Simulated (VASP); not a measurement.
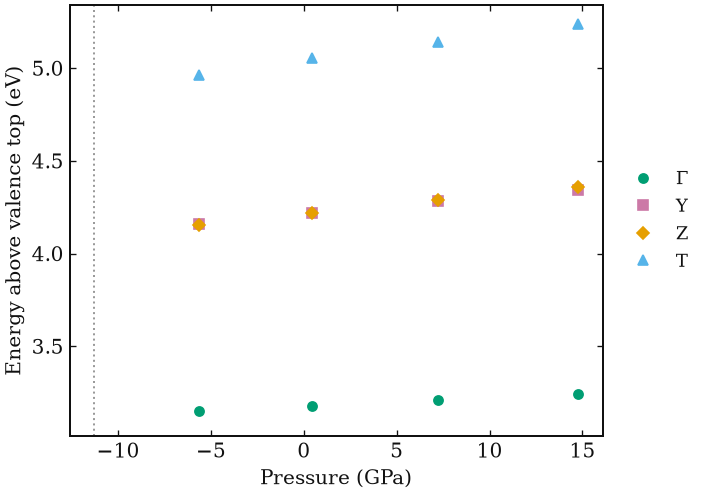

Lowest conduction level at each named k point, counted from the valence-band top at Γ. In reduced coordinates of the cell that was run, Y is (−0.5, 0, 0), Z is (0, 0, −0.5) and T is (−0.5, 0, −0.5). One run is left out (dotted line).

System: HfO2, space group Pnma, 12 atoms in the cell. The cell is scaled at fixed shape and fractional positions. At 9.41 Å³/atom, a = 5.47 Å, b = 3.24 Å, c = 6.37 Å, α = 90.00°, β = 90.00°, γ = 90.00°. Computed with VASP 6.6.1: LDA, VASP PAW LDA potentials, release 64 (Hf_pv, O), no spin polarisation, no spin-orbit coupling, 4×8×4 k mesh, 520 eV cutoff.

| pressure | Γ (eV) | Y (eV) | Z (eV) | T (eV) | volume (Å³/atom) |
| --- | --- | --- | --- | --- | --- |
| −5.7 GPa | 3.15 | 4.16 | 4.15 | 4.96 | 9.60 |
| 0.5 GPa | 3.18 | 4.22 | 4.22 | 5.05 | 9.41 |
| 7.2 GPa | 3.21 | 4.28 | 4.29 | 5.14 | 9.22 |
| 14.8 GPa | 3.24 | 4.34 | 4.36 | 5.24 | 9.04 |

Q: Estimate the values at −11.3 GPa.

A: Fits through the other points give 3.13 eV at Γ, 4.11 eV at Y, 4.10 eV at Z and 4.89 eV at T (straight lines). The run itself gives 3.12, 4.10, 4.09 and 4.88 eV, within 0.01 eV of the estimates.

Q: Which of these conduction levels is lowest, and does that change?

A: The lowest is the one at Γ, over the whole range, so among these points the gap stays direct.

Q: What are the pressure coefficients?

A: Straight lines through the points have slopes of +5 at Γ, +9 at Y, +10 at Z and +14 at T (meV per GPa).

Spin-orbit coupling is left out, which matters for Hf. LDA, GGA and most meta-GGA functionals understate gaps. The usual form of HfO2 is monoclinic.

Run times: 5 timed runs behind this (LDA equation of state; inputs of 12 atoms) took 33 to 59 s of wall time each (median 41 s), on 4 MPI ranks of Intel Xeon 6975P-C (Granite Rapids). Launch command: `mpirun -np 4 vasp_std > vasp.out`. The hosts were shared with other jobs.
